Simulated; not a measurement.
Start from this file.

```yaml
crystal:
  lattice:
    - [5.28980, 0.00000, 0.00000]
    - [-2.64490, 4.58110, 0.00000]
    - [0.00000, 0.00000, 13.84851]
  atoms:
    - { symbol: Li, position: [0.33333, 0.66667, 0.41667] }
    - { symbol: Li, position: [0.00000, 0.00000, 0.25000] }
    - { symbol: Nb, position: [0.00000, 0.00000, 0.50000] }
    - { symbol: Nb, position: [0.66667, 0.33333, 0.33333] }
    - { symbol: O, position: [0.39355, 0.00000, 0.25000] }
    - { symbol: O, position: [0.00000, 0.39355, 0.25000] }
    - { symbol: O, position: [0.60645, 0.60645, 0.25000] }
    - { symbol: O, position: [0.93978, 0.66667, 0.41667] }
    - { symbol: O, position: [0.33333, 0.27312, 0.41667] }
    - { symbol: O, position: [0.72688, 0.06022, 0.41667] }
    - { symbol: Li, position: [0.00000, 0.00000, 0.75000] }
    - { symbol: Li, position: [0.66667, 0.33333, 0.58333] }
    - { symbol: Nb, position: [0.66667, 0.33333, 0.83333] }
    - { symbol: Nb, position: [0.33333, 0.66667, 0.66667] }
    - { symbol: O, position: [0.06022, 0.33333, 0.58333] }
    - { symbol: O, position: [0.66667, 0.72688, 0.58333] }
    - { symbol: O, position: [0.27312, 0.93978, 0.58333] }
    - { symbol: O, position: [0.60645, 0.00000, 0.75000] }
    - { symbol: O, position: [0.00000, 0.60645, 0.75000] }
    - { symbol: O, position: [0.39355, 0.39355, 0.75000] }
    - { symbol: Li, position: [0.66667, 0.33333, 0.08333] }
    - { symbol: Li, position: [0.33333, 0.66667, 0.91667] }
    - { symbol: Nb, position: [0.33333, 0.66667, 0.16667] }
    - { symbol: Nb, position: [0.00000, 0.00000, 0.00000] }
    - { symbol: O, position: [0.72688, 0.66667, 0.91667] }
    - { symbol: O, position: [0.33333, 0.06022, 0.91667] }
    - { symbol: O, position: [0.93978, 0.27312, 0.91667] }
    - { symbol: O, position: [0.27312, 0.33333, 0.08333] }
    - { symbol: O, position: [0.66667, 0.93978, 0.08333] }
    - { symbol: O, position: [0.06022, 0.72688, 0.08333] }
```

Summarise the structure in words.

Answer. The stoichiometry is LiNbO3. It is rhombohedral (trigonal R), space group R-3c (No. 167). The cell comprises 6 formula units: 6 Li, 6 Nb, 18 O. The polyhedra are NbO6 octahedra; they share corners. Each Li is bonded to three O in a trigonal planar arrangement at 2.08 Å. The coordination shell of Nb holds six O in an octahedral arrangement at 2.00 Å. Around each O lie two Nb and one Li (2.00 Å to Nb, 2.08 Å to Li). The bonds build a three-dimensional framework.

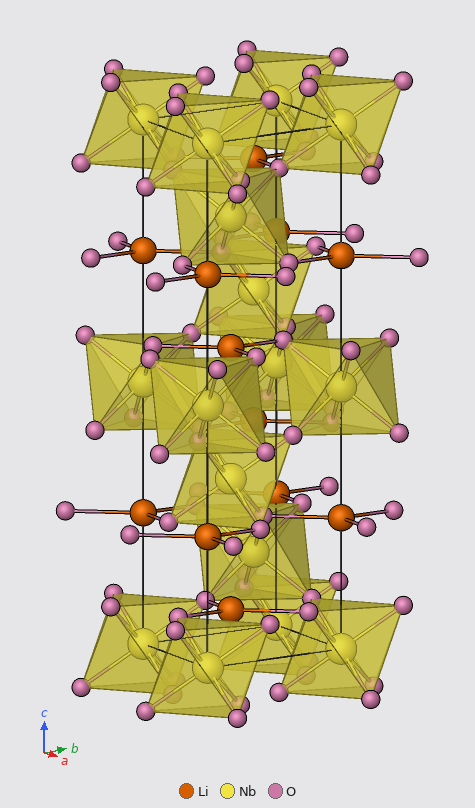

An orthographic polyhedral view of the structure, slightly off an axis. The box is the conventional unit cell; atoms on or close to its faces, edges and corners are drawn wherever they repeat. A few atoms beyond the faces are included. Colours: lithium orange, niobium yellow, oxygen pink.

The initial geometry was a measured structure from the Crystallography Open Database. Earlier steps of the study, as a rule a relaxation of our own, may have changed the cell and positions, so they can lie some per cent off the listed ones. A calculation with the program used it as input.

At this level of theory the run's own cell isn't at rest (stretched, at -11 GPa), so its distances can differ from those at equilibrium, the more so the softer the solid.

A run of the LDA single point behind this (10 atoms in its input) needed 2.2 s (wall time) on 2 threads of Intel Xeon 6975P-C (Granite Rapids), with a peak memory of 0.47 GiB. Command: `dft run input.yaml --threads 2 --pin off --max-ram 5120MiB --backend cpu --events-out ev --progress --plain --runs-dir out`. The host was shared with other jobs. The program was a development build.
